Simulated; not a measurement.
PtSe2: several calculations on one system

### Relaxation

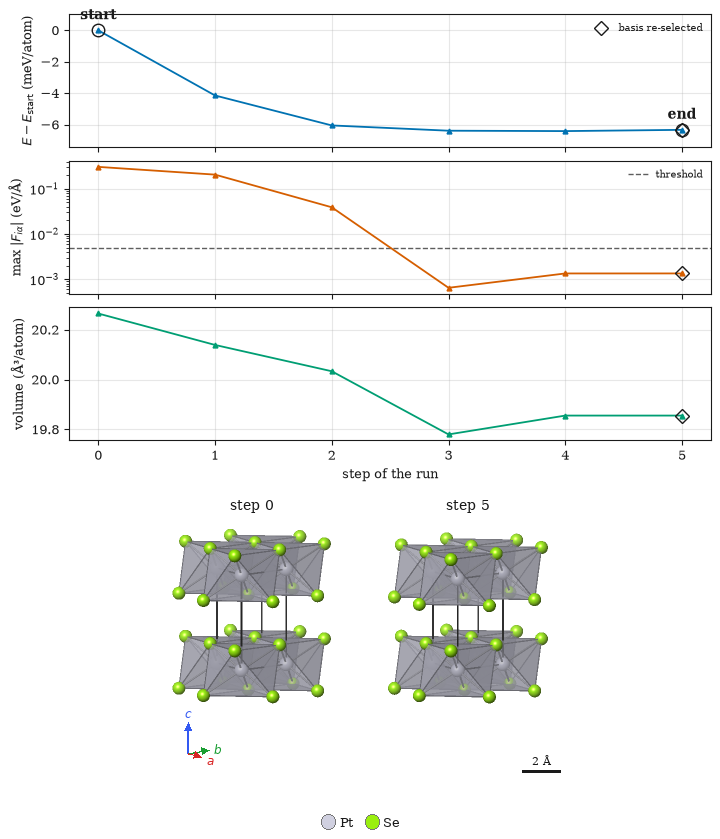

First and last geometry of a relaxation of a crystal of PtSe2 (set up in P-3m1), with the history of the run. A polyhedral model of the cell of the calculation, seen slightly off an axis.

Method: DFT PBEsol, scalar-relativistic, plane waves, PAW. Set-up: plane-wave cutoff 420 eV; k-point mesh 12 × 12 × 8; occupations gaussian; smearing width 0.1 eV; no spin polarisation; cell and atoms relaxed; force threshold 0.005 eV/Å; at most 80 steps.

What do the curves and the structures tell?

Answer. It converged. The largest moves relative to the cell, 0.052 Å, are those of Se atoms. Pt stays in place. The volume changes by −2.0 %, with a = b 3.724 → 3.761 Å (+1.0 %), c 5.062 → 4.863 Å (−3.9 %). Near-neighbour distances that change, for instance: Pt–Se 2.495 → 2.514 Å. The space group stays P-3m1 (No. 164). After 4 accepted moves (5 points after the start) the energy has fallen by 6.3 meV per atom. The largest force component goes from 0.3 to 0.0014 eV/Å. The pressure goes from 2.13 to −0.02 GPa. The SCF was repeated once at an unchanged geometry on a basis and grid sized afresh for the cell, which shifted the energy by 0.1 meV per atom at most. Cost: 70 s on 1 thread of AMD EPYC 7R43 64-Core Processor (Zen 3) (shared host), peak memory 0.54 GiB.

### Relaxation

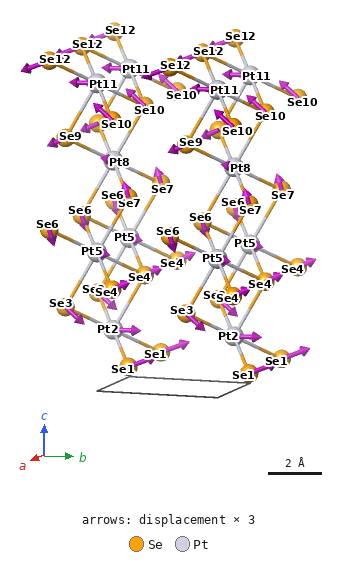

This is a relaxation of a slab of composition PtSe2 (cut from the P-3m1 phase). The starting structure is drawn; purple arrows show the displacements, 3 times their true length.

The picture is a ball-and-stick view of the cell of the calculation, outlined in the plane, without the vacuum, seen slightly off an axis.

Case: (1 0 0) slab, atoms relaxed. The slab is the (1 0 0) face of PtSe2.

Level of theory: DFT PBEsol, scalar-relativistic, plane waves, PAW. Set-up: plane-wave cutoff 420 eV; k-point mesh 9 × 7 × 1; occupations gaussian; smearing width 0.1 eV; no spin polarisation; dipole correction; atoms relaxed in a fixed cell; force threshold 0.02 eV/Å; at most 60 steps.

### What happened in the run?

Over 7 geometry steps the energy falls by 0.404 eV per cell of the calculation. The largest force component goes from 0.85 to 0.019 eV/Å. The largest moves relative to the structure's centre, 0.42 Å, are those of Se1 and Se12. Se12 goes at 68° to the normal (−c side). By element the largest moves are Se 0.42 Å, Pt 0.38 Å. The cell stays as it was. Some distances before and after: Se4–Se6 3.183 → 2.824 Å, Se10–Se12 3.183 → 2.839 Å, Pt8–Se10 2.514 → 2.640 Å, Pt5–Se7 2.514 → 2.620 Å. Bond angles that change, for instance: Se6–Pt8–Se10 180.0° → 176.1°, Pt8–Se10–Pt11 96.8° → 93.4°, Se3–Pt2–Se4 83.2° → 86.4°.

### A change

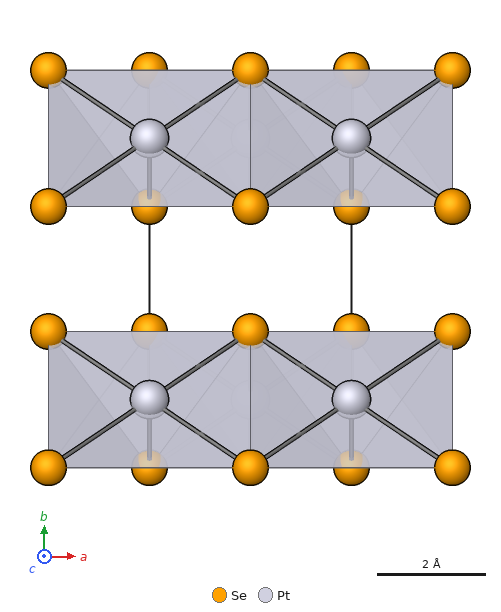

The starting point is a (1 0 0) slab of PtSe2 as cut from the relaxed bulk. A polyhedral model of the cell of the calculation, outlined in the plane, without the vacuum, seen along the c axis.

Method: DFT PBEsol, scalar-relativistic, plane waves, PAW. (plane-wave cutoff 420 eV; occupations gaussian; smearing width 0.1 eV; no spin polarisation) The k-mesh is chosen for each cell (9×7×11, 9×7×1).

Now this is done to it. The atoms of the slab are relaxed at the bulk's in-plane cell.

Question: Predict the response.

Answer: The surface energy (mean of the two faces) falls from 1.05 to 0.88 J/m². The top spacing, between the Se and Pt planes, goes from 1.09 to 0.93 Å (−14.3 %), the bottom one (Se to Pt) from 1.09 to 0.93 Å (−14.3 %). The lattice vectors keep their values. The largest moves relative to the structure's centre, 0.42 Å, are those of Se atoms. Largest moves by element: Se 0.42 Å, Pt 0.38 Å. Some distances before and after: Pt–Se 2.514 → 2.456 to 2.640 Å.

Drawn alike, the variant:

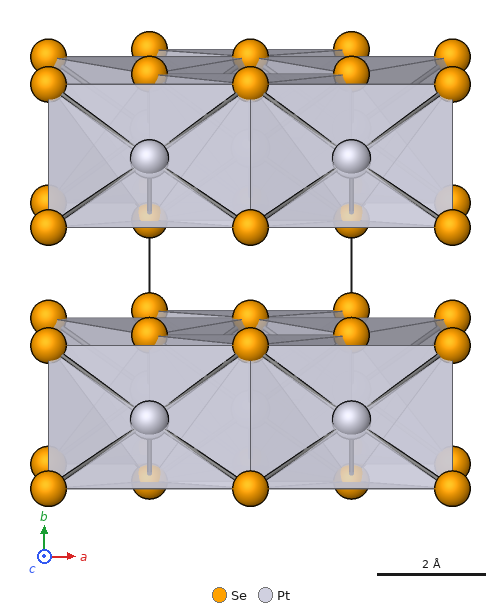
